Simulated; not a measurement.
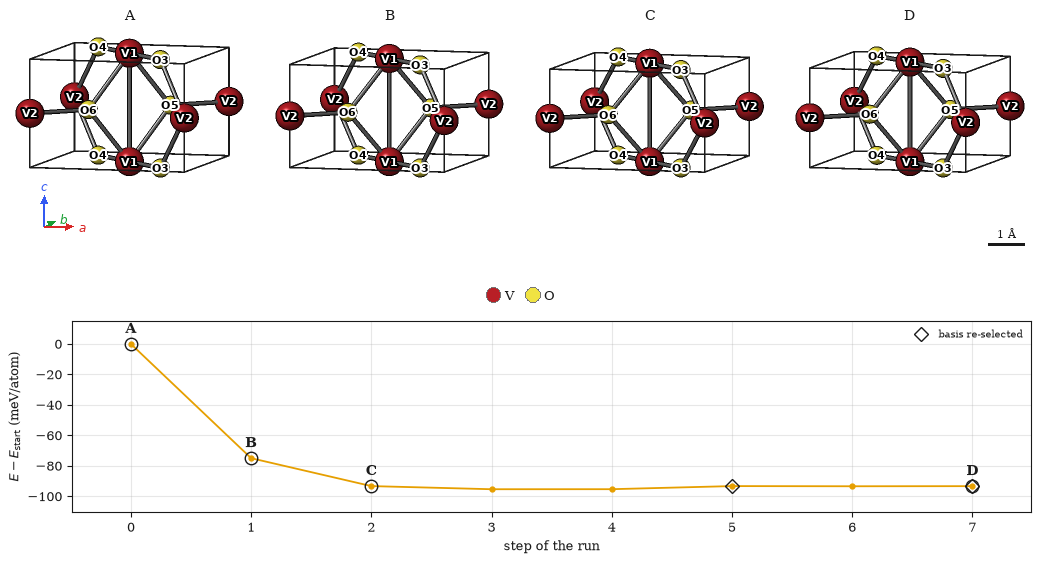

Frames of a relaxation of a crystal of VO$_{2}$ (set up in Pnnm), marked on the history of the run. Style: ball-and-stick. Shown: the cell of the calculation, slightly off an axis.

The run lets cell and atoms move.

Level of theory: Kohn-Sham DFT of a periodic cell, PBEsol with D3(BJ), built-in PAW.

Input
```yaml
crystal:
  lattice:
    - [4.478754, 0.0, 0.0]
    - [0.0, 4.529512, 0.0]
    - [0.0, 0.0, 3.03751]
  atoms:
    - { symbol: V, position: [0.5, 0.5, 0.0], spin: 2.0 }
    - { symbol: V, position: [0.0, 0.0, 0.5], spin: 2.0 }
    - { symbol: O, position: [0.790267, 0.191674, 0.0] }
    - { symbol: O, position: [0.209733, 0.808326, 0.0] }
    - { symbol: O, position: [0.709733, 0.691674, 0.5] }
    - { symbol: O, position: [0.290267, 0.308326, 0.5] }
hamiltonian:
  xc: pbesol
  pseudopotentials: { kind: paw }
  dispersion: d3bj
magnetization:
  spin_polarized: true
kpoints:
  mp_grid: { grid: [6, 6, 9] }
scf:
  occupations: { method: fermi_dirac, width: 0.05 }
output:
  forces: true
  stress: true
relax:
  f_tol: 0.01
  max_steps: 40
  cell: { stress_tol: 0.05 }
```

Launched with:
```bash
dft run input.yaml --threads 2 --pin off --max-ram 5632MiB --backend cpu --events-out ev --progress --plain --runs-dir out
```

> What happens along the run?

After 5 accepted moves (7 points after the start) the energy has fallen by 93.3 meV per atom. The largest force component goes from 0.28 to 0.0014 eV/Å. Pressure: −18.99 GPa at the start and −0.01 GPa at the end. The SCF was repeated twice at an unchanged geometry on a basis and grid sized afresh for the cell, which shifted the energy by 2.0 meV per atom at most. The largest moves relative to the cell, 0.057 Å, are those of O3, O4, O5 and O6. O3 goes along [1 1 0]. V stays in place. Cell: a 4.479 → 4.515 Å (+0.8 %), b 4.530 → 4.516 Å (−0.3 %), c 3.038 → 2.789 Å (−8.2 %). Volume −7.7 %. Near-neighbour distances that change, for instance: V1–V1 3.038 → 2.789 Å, V1–O5 1.986 → 1.898 Å. Bond angles that change, for instance: V2–O3–V2 99.8° → 94.6°, V1–O3–V2 130.0° → 132.7°. The space group (tolerance 0.01 Å) goes from Pnnm (No. 58) to P4_2/mnm (No. 136). The run took 55 s on 2 threads of Intel(R) Xeon(R) Platinum 8488C (Sapphire Rapids), with other jobs on the host, peak memory 0.6 GiB. Energy changes below include the shifts from bases selected anew. From step 0 to 1: O atoms move most (0.02 Å), volume −5.0 %, energy −74.9 meV per atom. From step 1 to 2: volume −4.1 %, energy −18.3 meV per atom. From step 2 to 7: O atoms move most (0.04 Å), volume +1.2 %, energy 0.0 meV per atom.

Limits of the set-up: only the magnetic order of this start and cell was tried (total moment 1.9 μB per cell).
